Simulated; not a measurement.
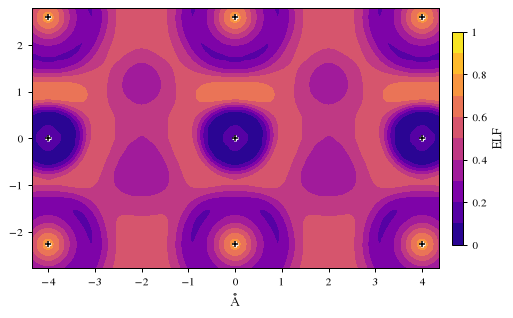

The electron localisation function on a plane through atoms (crosses mark nuclei in the plane).

Level of theory: DFT PBEsol, scalar-relativistic, plane waves, PAW.

Candidates:
A. YSn₃, a = 4.65 Å, b = 4.65 Å, c = 4.65 Å, α = 90.00°, β = 90.00°, γ = 90.00°. Space group Pm-3m; computed without spin polarisation.
B. Al₃Ni₂, a = 4.00 Å, b = 4.00 Å, c = 4.86 Å, α = 90.00°, β = 90.00°, γ = 120.00°. Space group P3m1; a structure from a database of computed crystals, not necessarily the ambient phase; changed on purpose from its base cell (all Al atoms moved -0.150 Å, as atom 1 along Cartesian [0 0 1]); not relaxed (largest force 1.3 eV/Å); computed without spin polarisation.

Question: Which candidate gave the map?

Answer: Candidate B: Al₃Ni₂ on the (100) plane of the conventional cell, which holds Al and Ni. Al–Ni (2.27 Å): the ELF is about 0.40 at the midpoint.

Time and hardware: of two timed runs behind this (PBEsol single point; inputs of 4 to 5 atoms), the shorter took 36 s of wall time and the longer 44 s, on one thread of Arm Neoverse V1 or Arm Neoverse V2. The hosts were shared, and the program was a development build.
